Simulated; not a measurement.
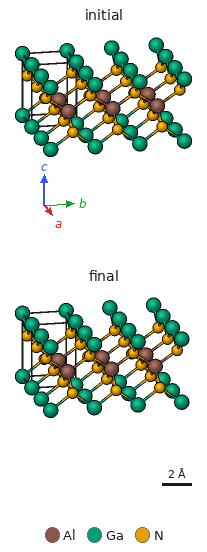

The structure of solid AlGaN$_{2}$ (set up in Pmm2) before (top) and after (bottom) a relaxation, at one scale.

Style: ball-and-stick. Shown: the cell of the calculation, repeated 3 × 3 × 1 with one cell outlined, slightly off an axis.

Case: uniaxial strain along a of -6.0 %; b, c and atoms relaxed.

Method: DFT r2SCAN, scalar-relativistic, plane waves, PAW.

Input file:
```yaml
crystal:
  lattice:
    - [2.9502148397, 0.0, 0.0]
    - [0.0, 3.1856043216, 0.0]
    - [0.0, 0.0, 4.4886920908]
  atoms:
    - { symbol: Al, position: [0.5, 0.5, 0.5023640375] }
    - { symbol: Ga, position: [0.0, 0.0, 0.0029460647] }
    - { symbol: "N", position: [0.5, 0.0, 0.7369978755] }
    - { symbol: "N", position: [0.0, 0.5, 0.2576920223] }
basis:
  ecutwfc: 500
kpoints:
  mp_grid: { grid: [8, 8, 6] }
hamiltonian:
  xc: r2scan
scf:
  occupations: { method: gaussian, width: 0.02 }
output:
  forces: true
  stress: true
  eigenvalues: true
relax:
  adjacent_minimum: "off"
  f_tol: 0.008
  max_steps: 40
  cell: { stress_tol: 0.015, fix: [a, angles] }
```

Launched with:
```bash
dft run input.yaml --threads 1 --pin off --max-ram 2560MiB --backend cpu --events-out ev --progress --plain --runs-dir out
```

Summarise the run.

Answer. The largest moves relative to the cell, 0.007 Å, are those of Ga2 and N4. N4 goes along −c. By element the largest moves are N 0.007 Å, Ga 0.007 Å, Al 0.006 Å. Cell: a unchanged at 2.950 Å, b 3.186 → 3.121 Å (−2.0 %), c 4.489 → 4.568 Å (+1.8 %). Volume −0.3 %. Near-neighbour distances that change, for instance: Ga2–N4 1.961 → 1.938 Å, Al1–N3 1.910 → 1.887 Å, Ga2–N3 1.898 → 1.919 Å, Al1–N4 1.839 → 1.859 Å. The space group stays Pmm2 (No. 25). Over 4 accepted moves (6 points after the start) the energy falls by 8.3 meV per atom. Largest force component: 0.47 eV/Å at the start, 0.00029 eV/Å at the end. The pressure goes from 7.55 to 7.43 GPa. The line search rejected the trial step at point 4 of the run, counted from 0. At 1 point the geometry stayed and the basis and grid were re-selected for the new cell (energy shift of less than 0.05 meV per atom at most each time). The run took 3.7 min on 1 thread of Intel(R) Xeon(R) Processor @ 2.50GHz (Skylake/Cascade Lake) (shared host), peak memory 0.53 GiB.
